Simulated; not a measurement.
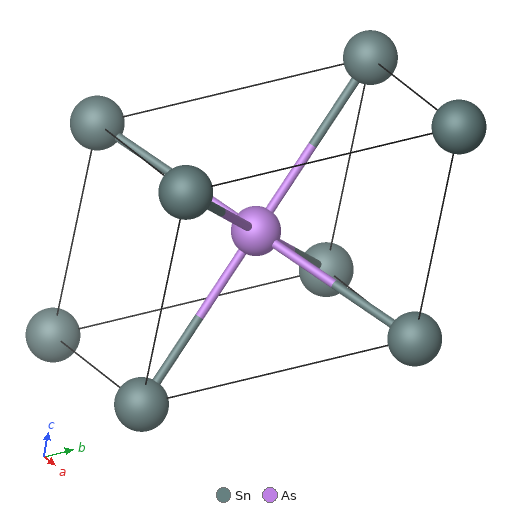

System: SnAs, space group Fm-3m (No. 225). The picture shows the cell.

Input file:
```
crystal:
  lattice:
    - [0.0, 2.9022801836, 2.9022801836]
    - [2.9022801836, 0.0, 2.9022801836]
    - [2.9022801836, 2.9022801836, 0.0]
  atoms:
    - { symbol: Sn, position: [0.0, 0.0, 0.0] }
    - { symbol: As, position: [0.5, 0.5, 0.5] }
basis:
  ecutwfc: 420
  ecutrho_ratio: 4
kpoints:
  mp_grid: { grid: [10, 10, 10] }
hamiltonian:
  xc: pbe
scf:
  occupations: { method: methfessel_paxton, width: 0.2 }
output: {}
phonons:
  supercell: [2, 2, 2]
  qpath:
    path:
      - [[0.0, 0.0, 0.0], [0.5, 0.0, 0.5], [0.625, 0.25, 0.625]]
      - [[0.375, 0.375, 0.75], [0.0, 0.0, 0.0], [0.5, 0.5, 0.5], [0.5, 0.25, 0.75], [0.5, 0.0, 0.5]]
    npoints: 6
  electrical_resistivity: { mesh: [20, 20, 20], temperatures: [50, 100, 200, 300, 500] }
  superconductivity: { mesh: [20, 20, 20], eliashberg_equations: false }
```

Run as:
```bash
dft run input.yaml --threads 8 --pin off --max-ram 15360MiB --backend cpu --events-out ev --progress --plain --runs-dir out
```

Computed with an electronic-structure code: plane-wave density functional theory, PAW datasets, Methfessel-Paxton smearing 0.2 eV: electron-phonon coupling from a displaced supercell and closed forms of the transition temperature against the Coulomb pseudopotential; spin fluctuations left out. Level: PBE, no spin polarisation.

PAW set soft_2; wave cutoff 420 eV; k mesh 10×10×10; supercell (2, 2, 2); fine mesh 20×20×20.

Describe the result: the Tc by McMillan and Tc by Allen–Dynes against Coulomb pseudopotential μ*. The Coulomb pseudopotential μ* takes the values 0.08, 0.10, 0.12, 0.13, 0.14, 0.16, 0.20.

The Tc by McMillan falls from 3.29 K at Coulomb pseudopotential μ* 0.08 to 0.42 K at 0.20. The Tc by Allen–Dynes falls from 3.37 K at Coulomb pseudopotential μ* 0.08 to 0.43 K at 0.20. The electron-phonon coupling λ is 0.553. The logarithmic mean phonon energy is 12.7 meV.

```json
{"Coulomb pseudopotential μ*": "0.08", "Tc by McMillan (K)": "3.29", "Tc by Allen–Dynes (K)": "3.37"}
{"Coulomb pseudopotential μ*": "0.10", "Tc by McMillan (K)": "2.61", "Tc by Allen–Dynes (K)": "2.67"}
{"Coulomb pseudopotential μ*": "0.12", "Tc by McMillan (K)": "2.00", "Tc by Allen–Dynes (K)": "2.05"}
{"Coulomb pseudopotential μ*": "0.13", "Tc by McMillan (K)": "1.73", "Tc by Allen–Dynes (K)": "1.77"}
{"Coulomb pseudopotential μ*": "0.14", "Tc by McMillan (K)": "1.48", "Tc by Allen–Dynes (K)": "1.51"}
{"Coulomb pseudopotential μ*": "0.16", "Tc by McMillan (K)": "1.04", "Tc by Allen–Dynes (K)": "1.06"}
{"Coulomb pseudopotential μ*": "0.20", "Tc by McMillan (K)": "0.42", "Tc by Allen–Dynes (K)": "0.43"}
```

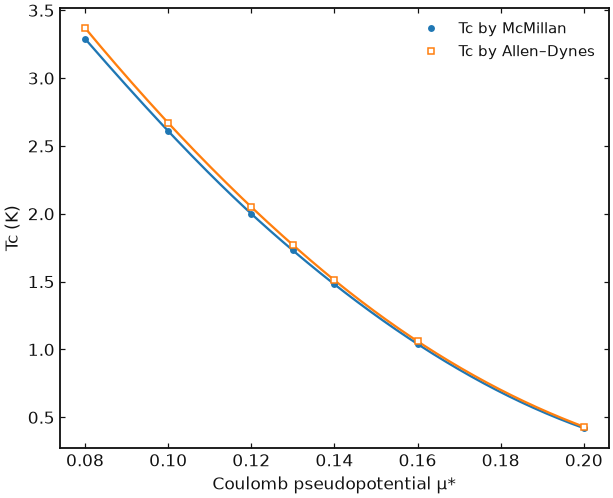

Caveats: no spin-orbit coupling, which matters for these elements; not converged in the fine mesh; small supercell, couplings not converged in it.

The PBE phonon run behind this took 2.1 min of wall time on 8 threads of Intel Xeon at 2.5 GHz (Skylake/Cascade Lake), with a peak memory of 2.8 GiB. The host was shared with other jobs. The program was a development build.
